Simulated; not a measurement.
WC: several calculations on one system

Part 1: Vibrations

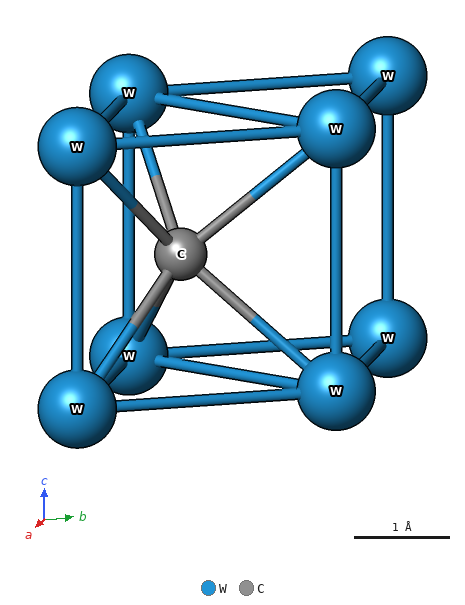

Lattice vibrations of a crystal of WC relaxed at 15 GPa, space group P-6m2 (No. 187), at the zone centre. Style: ball-and-stick. Shown: the cell of the calculation, slightly off an axis.

All numbers below come from DFT PBE, scalar-relativistic, plane waves, PAW.

Input file:
```yaml
crystal:
  lattice:
    - [2.8845865468, 0.0, 0.0]
    - [-1.4422932734, 2.4981252289, 0.0]
    - [0.0, 0.0, 2.8175319848]
  atoms:
    - { symbol: W, position: [0.0, 0.0, 0.0] }
    - { symbol: C, position: [0.6666666667, 0.3333333333, 0.5] }
basis:
  ecutwfc: 420
kpoints:
  mp_grid: { grid: [18, 18, 14] }
hamiltonian:
  xc: pbe
scf:
  occupations: { method: fermi_dirac, width: 0.15 }
output:
  eigenvalues: true
phonons:
  method: dfpt
  eigenvectors: true
```

Command:
```bash
dft run input.yaml --threads 1 --pin off --max-ram 3072MiB --backend cpu --events-out ev --progress --plain --runs-dir out
```

The frequencies depend somewhat on the k-mesh and the smearing.

**Which optical modes does it have, at what frequencies, and is it stable there?**

The calculation's cell holds 2 atoms, so there are 3 optical modes, in 2 levels. The optical modes span A₂″ + E′. No level is unstable.

| level | symmetry | frequency (cm⁻¹) | activity |
| --- | --- | --- | --- |
| 1 | A₂″ | 614 | infrared-active |
| 2 | E′ | 639 | infrared- and Raman-active |

The crystal is a metal, so free carriers screen the infrared response.

The displacement patterns (one member of each degenerate set):

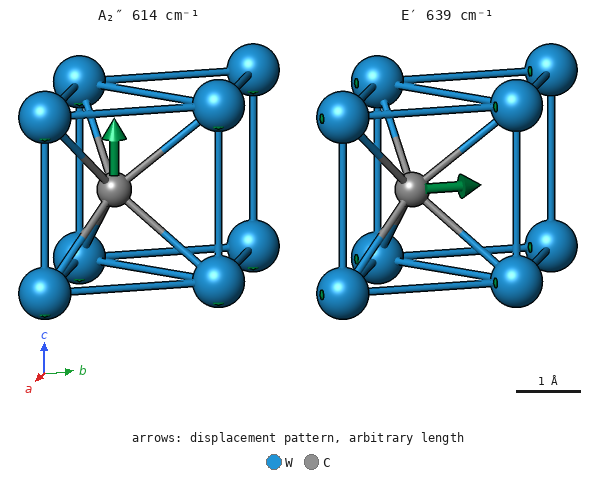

Part 2: Softest mode

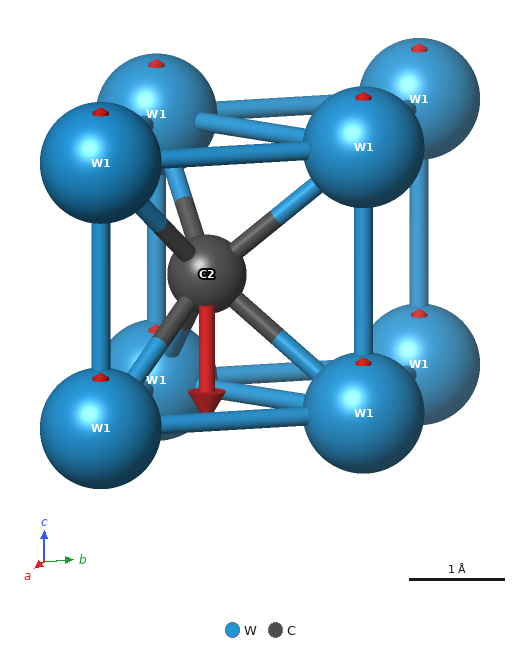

The lowest optical mode of solid WC relaxed at 3 GPa, space group P-6m2 (No. 187), at the zone centre. The red arrows are the displacements of the atoms (eigenvector over the root of the mass), of arbitrary overall length and sign. The picture is a ball-and-stick view of the cell of the calculation, seen slightly off an axis.

Level of theory: DFT PBE, scalar-relativistic, plane waves, PAW. (plane-wave cutoff 420 eV; k-point mesh 18 × 18 × 14; occupations fermi dirac; smearing width 0.15 eV; target pressure 3 GPa; no spin polarisation)

The frequencies depend somewhat on the k-mesh and the smearing.

Q: Is the structure stable against all modes at this point?

A: Yes: this softest mode has a real frequency, and so have all others here. That speaks for this wave vector alone: the rest of the zone wasn't checked in this run. This is the A₂″ mode at 576 cm⁻¹, the lowest optical level, infrared-active by symmetry. The C sublattice moves against the W sublattice, along c; the kinetic energy is shared as C 94 %, W 6 %. The crystal is a metal, so free carriers screen the infrared response.

Part 3: Softest mode

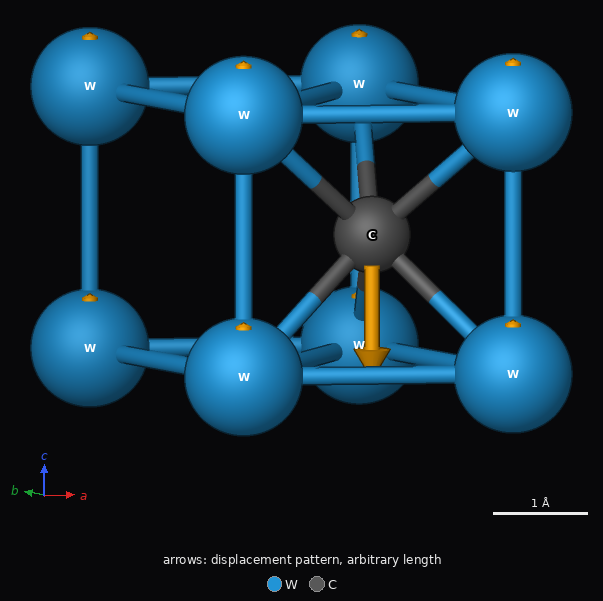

The lowest optical mode of a crystal of WC relaxed at 8 GPa, space group P-6m2 (No. 187), at the zone centre. Displacements are drawn as orange arrows; their common scale and sign are arbitrary. A ball-and-stick model of the cell of the calculation, seen from a free direction.

The calculation used an electronic-structure code, DFT PBE, scalar-relativistic, plane waves, PAW.

Input file:
```yaml
crystal:
  lattice:
    - [2.9016258121, 0.0, 0.0]
    - [-1.4508129061, 2.5128816656, 0.0]
    - [0.0, 0.0, 2.8302062851]
  atoms:
    - { symbol: W, position: [0.0, 0.0, 0.0] }
    - { symbol: C, position: [0.6666666667, 0.3333333333, 0.5] }
basis:
  ecutwfc: 420
kpoints:
  mp_grid: { grid: [18, 18, 14] }
hamiltonian:
  xc: pbe
scf:
  occupations: { method: fermi_dirac, width: 0.15 }
output:
  eigenvalues: true
phonons:
  method: dfpt
  eigenvectors: true
```

Command:
```bash
dft run input.yaml --threads 1 --pin off --max-ram 3072MiB --backend cpu --events-out ev --progress --plain --runs-dir out
```

The frequencies depend somewhat on the k-mesh and the smearing.

Q: Is this crystal at a minimum with respect to the drawn distortion?

A: Yes: this softest mode has a real frequency, and so have all others here. That speaks for this wave vector alone: the rest of the zone wasn't checked in this run. This is the A₂″ mode at 17.8 THz, the lowest optical level, infrared-active by symmetry. The C sublattice moves against the W sublattice, along c; the kinetic energy is shared as C 94 %, W 6 %. The crystal is a metal, so free carriers screen the infrared response.

Timing: 3 timed runs behind this (PBE phonon) took 91 s to 1.9 min of wall time each, on one thread of AMD EPYC 7R43 (Zen 3). The hosts were shared, and the program was a development build.
